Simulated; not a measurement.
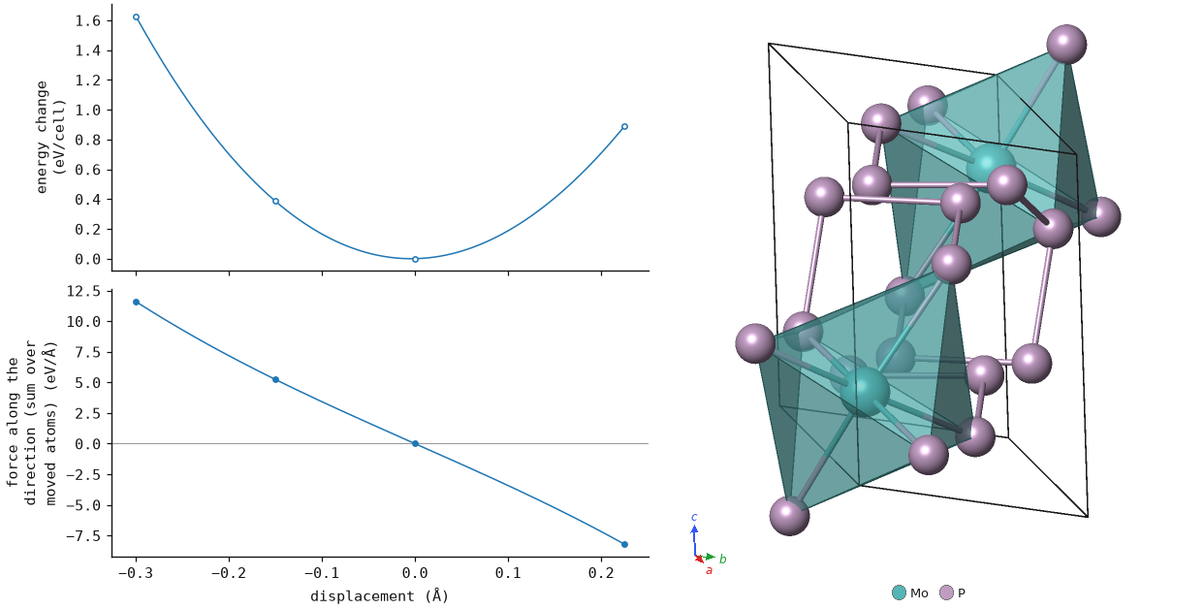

The plot gives the computed energy change and force along the direction (sum over moved atoms) against displacement for MoP₄, space group C2/c (No. 15). The cell is drawn beside the plot.

The given structure:
```xyz
10
Lattice="2.6469 -5.5572 0.0048 2.6469 5.5572 0.0048 -2.0342 0.0000 5.4080" Properties=species:S:1:pos:R:3 pbc="T T T"
Mo    2.1383   -4.9131    1.3568
Mo    1.1212    4.9131    4.0608
P     0.0874    1.0628    3.6910
P     2.1551    1.0628    4.4307
P     3.1722   -1.0628    1.7267
P     1.1045   -1.0628    0.9869
P     1.0803    2.4476    1.0305
P     3.1964    2.4476    1.6832
P     2.1793   -2.4476    4.3872
P     0.0632   -2.4476    3.7345
```

Computed with an electronic-structure code: all atoms of one element of a crystal moved along a line, all else fixed, by plane-wave density functional theory with PAW datasets, free energies less that of the undisturbed cell; scalar-relativistic. Level: PBEsol, no spin polarisation.

| setting | value |
| --- | --- |
| wave cutoff | 420 eV |
| k mesh | 10×10×8 |
| occupations | Gaussian |
| smearing width | 0.15 eV |
| k shift | (0, 0, 0) (mesh steps) |
| start | relaxed |
| moved element | P |
| direction | (−0.2433, −0.1709, −0.9548) (Cartesian unit vector) |

Q: Is the starting structure at a minimum along this coordinate?

A: Yes: the energy rises on both sides of the starting structure, which is therefore a minimum along this path.

Q: How does the force along the direction (sum over moved atoms) vary with displacement?

A: It falls from 11.6 eV/Å at displacement −0.300 Å to −8.2 eV/Å at 0.225 Å, and changes sign near 0.00 Å.

The computed values:

```
displacement (Å)  energy change (eV/cell)  force along the direction (sum over moved atoms) (eV/Å)
          -0.300                     1.63                                                     11.6
          -0.150                     0.39                                                      5.2
           0.000                     0.00                                                      0.0
           0.225                     0.89                                                     -8.2
```

Cost: 4 of the runs behind this (PBEsol single point; inputs of 10 atoms) took 31 to 77 s of wall time each, on 2 threads of Intel Xeon 6975P-C (Granite Rapids) or Intel Xeon Platinum 8488C (Sapphire Rapids). Launch command: `dft run input.yaml --threads 2 --pin off --max-ram 5120MiB --backend cpu --events-out ev --progress --plain --runs-dir out`. The hosts were shared with other jobs. The program was a development build.
